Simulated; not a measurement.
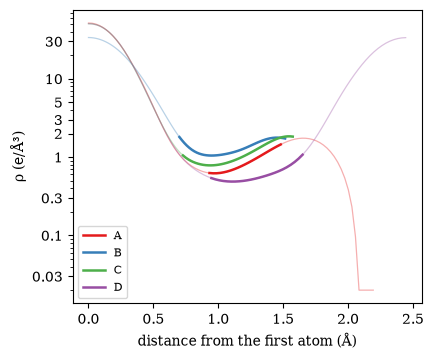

Ga4As4H3Cl (slab). Valence pseudo-density along straight lines between neighbouring atoms. Thin, pale parts lie inside the atomic spheres.

Not relaxed (largest force component 0.6 eV/Å).

All numbers below come from DFT PBE+D3(BJ), scalar-relativistic, plane waves, PAW.

In a PAW calculation such maps are meaningful between the atoms, not at the nuclei.

Input

```
crystal:
  lattice:
    - [8.0267120225, 0.0, 0.0]
    - [0.0, 5.6757425017, 0.0]
    - [0.0, 0.0, 29.1424497671]
  atoms:
    - { symbol: Ga, position: [0.25, 0.5, 0.3179406596] }
    - { symbol: Ga, position: [0.75, 0.5, 0.3179406596] }
    - { symbol: As, position: [0.5, 0.25, 0.3179406596] }
    - { symbol: As, position: [0.0, 0.25, 0.3179406596] }
    - { symbol: Ga, position: [0.5, 0.0, 0.3867982204] }
    - { symbol: Ga, position: [0.0, 0.0, 0.3867982204] }
    - { symbol: As, position: [0.75, 0.75, 0.3867982204] }
    - { symbol: As, position: [0.25, 0.75, 0.3867982204] }
    - { symbol: Ga, position: [0.7503476559, 0.5003640987, 0.4551177124] }
    - { symbol: Ga, position: [0.2499322131, 0.5010519023, 0.4552829918] }
    - { symbol: As, position: [0.0003275213, 0.2508442585, 0.4552811722] }
    - { symbol: As, position: [0.4999606018, 0.2514233297, 0.45521035] }
    - { symbol: Ga, position: [-0.0006690647, 0.0083871067, 0.5254316284] }
    - { symbol: Ga, position: [0.5012569719, 0.0070434921, 0.5250201117] }
    - { symbol: As, position: [0.2500689005, 0.7621159851, 0.5226799044] }
    - { symbol: As, position: [0.7506276847, 0.760012892, 0.5224123681] }
    - { symbol: H, position: [0.2500010252, 0.6624139245, 0.2741703533] }
    - { symbol: H, position: [0.7500165863, 0.6618947166, 0.2740922553] }
    - { symbol: H, position: [0.499998009, 0.0908841221, 0.2761213465] }
    - { symbol: H, position: [4.5829e-06, 0.0908182497, 0.2761310882] }
    - { symbol: Cl, position: [-0.0017506089, 0.2426438326, 0.5853161106] }
    - { symbol: Cl, position: [0.4986309153, 0.2423594621, 0.5849903668] }
    - { symbol: H, position: [0.2504133475, 0.6053670938, 0.5647541738] }
    - { symbol: H, position: [0.7491459385, 0.6121300095, 0.565678843] }
basis:
  ecutwfc: 420
kpoints:
  mp_grid: { grid: [2, 3, 1] }
hamiltonian:
  xc: pbe
  dispersion: d3bj
scf:
  occupations: { method: gaussian, width: 0.05 }
output:
  forces: true
  eigenvalues: true
  write_density: true
  volumetric_format: npy
efield:
  axis: 3
  dipole_correction: true
  ramp_width: 0.04
```

Run with:

```sh
dft run input.yaml --threads 4 --pin off --max-ram 10240MiB --backend cpu --events-out ev --progress --plain --runs-dir out
```

### Which curve belongs to which contact (As–H, Ga–As, Ga–Cl and Ga–H)? The first atom named is at distance zero.

Curve A: Ga–Cl (2.19 Å): ρ is about 0.68 e/Å³ halfway. Curve B: As–H (1.51 Å): the density is about 1.4 e/Å³ at the midpoint. Curve C: Ga–H (1.57 Å): the density is about 0.9 e/Å³ at the midpoint. Curve D: Ga–As (2.44 Å): ρ at the midpoint is about 0.51 e/Å³.

The PBE+D3(BJ) single point behind this (24 atoms in its input) took 27 s of wall time on 4 threads of Arm Neoverse V2, with a peak memory of 3 GiB. The host was shared with other jobs. The program was a development build.
